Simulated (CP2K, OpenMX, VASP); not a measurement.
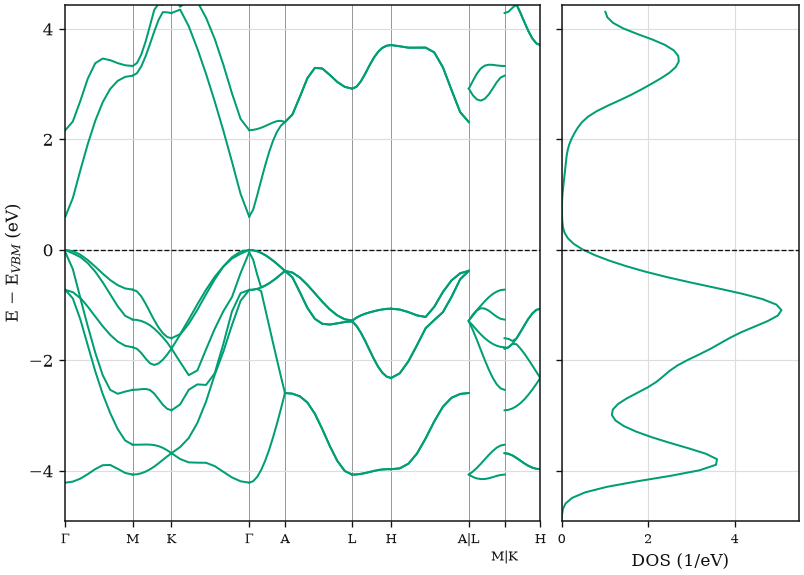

Band structure and density of states. Energies are counted from the top of the valence band. The DOS curve is built from the levels of the k mesh with Gaussians 0.55 eV wide, which also blur the band edges; ripples of that width can come from the mesh.

Question: Which of these calculations gave it?
A. hcp Be, space group P6_3/mmc (No. 194), 2 atoms in the cell (a = 2.285 Å, c = 3.584 Å (hexagonal axes)); PBE
B. wurtzite CdSe, space group P6_3mc, 4 atoms in the cell (a = 4.345 Å, c = 7.087 Å (hexagonal axes)); PBE
C. zincblende AgI, space group F-43m, 2 atoms in the primitive cell (cubic a = 6.473 Å); TB-mBJ

Answer: B. A semiconductor. The gap along this path is 0.60 eV and direct: both edges lie at Γ. Two bands meet at the valence-band top at Γ: it is doubly degenerate (spin aside). The next level lies only 0.04 eV lower. The direct gaps are 2.69 eV at A, 4.77 eV at H and 5.89 eV at K. A hexagonal (primitive) lattice: the path Γ–M–K–Γ–A–L–H–A|L–M|K–H runs through the special points of its Brillouin zone.

Computed with VASP 6.6.1: PBE, VASP PAW PBE potentials, release 64 (Cd, Se), no spin polarisation, no spin-orbit coupling, 10×10×6 k mesh, 450 eV cutoff.

Spin-orbit coupling is left out, which matters for Se. LDA, GGA and most meta-GGA functionals understate gaps. The cell was derived from a database entry in an earlier step, so it needn't be the measured one.

Wall-clock times: TB-mBJ band structure in CP2K (2 atoms), 84 s on one thread of Arm Neoverse V2. The times give a sense of scale. The hosts were shared, so the times are rough.
